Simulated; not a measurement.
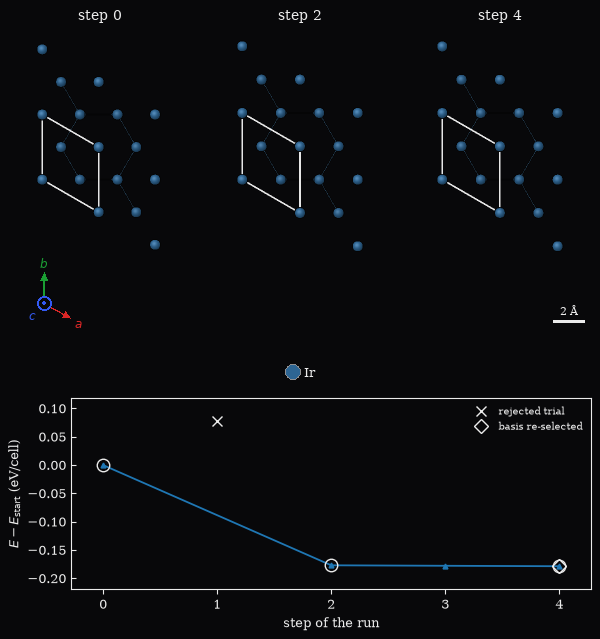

Frames of a relaxation of a crystal of Ir (a generated structure, set up in P6/mmm) (coarse preliminary run), marked on the history of the run. A ball-and-stick model of the cell of the calculation, repeated 2 × 2 × 1 with one cell outlined, seen along the c axis.

Case: Hf → Ir on all its sites, cell and atoms relaxed.

Method: DFT PBEsol, scalar-relativistic, plane waves, PAW. (plane-wave cutoff 420 eV; k-point mesh 6 × 6 × 8; occupations gaussian; smearing width 0.1 eV; no spin polarisation; cell and atoms relaxed; force threshold 0.05 eV/Å; at most 60 steps)

> Describe the path.

Over 2 accepted moves (4 points after the start) the energy falls by 0.179 eV per cell of the calculation. All forces vanish by symmetry, so only the cell relaxes. The pressure goes from 24.14 to −0.20 GPa. The line search rejected the trial step at point 1 of the run, counted from 0. The SCF was repeated once at an unchanged geometry on a basis and grid sized afresh for the cell, which shifted the energy by 0.8 meV per cell of the calculation at most. The atoms keep their places relative to the cell (all moves are under 0.005 Å). The volume changes by +5.9 %, with a = b 4.238 → 4.334 Å (+2.3 %), c 2.637 → 2.671 Å (+1.3 %). Some distances before and after: Ir–Ir 2.779 → 2.837 Å, Ir–Ir 2.447 → 2.502 Å, Ir–Ir 2.637 → 2.671 Å. The space group stays P6/mmm (No. 191). The run took 8.7 s on 1 thread of Intel(R) Xeon(R) Platinum 8488C (Sapphire Rapids), with other jobs on the host, peak memory 0.39 GiB. Energy changes below include the shifts from bases selected anew. From step 0 to 2: volume +6.3 %, energy −0.177 eV per cell of the calculation. From step 2 to 4: volume −0.3 %, energy −1.6 meV per cell of the calculation.

| step | E − E(0), meV/atom | pressure, GPa | volume, Å³/atom | note |
| --- | --- | --- | --- | --- |
| 0 | 0.00 | 24.14 | 13.673 |  |
| 1 | 25.97 | -22.41 | 15.603 | rejected |
| 2 | -58.98 | -1.40 | 14.536 |  |
| 3 | -59.26 | -0.17 | 14.485 |  |
| 4 | -59.53 | -0.20 | 14.485 | same geometry, new basis |
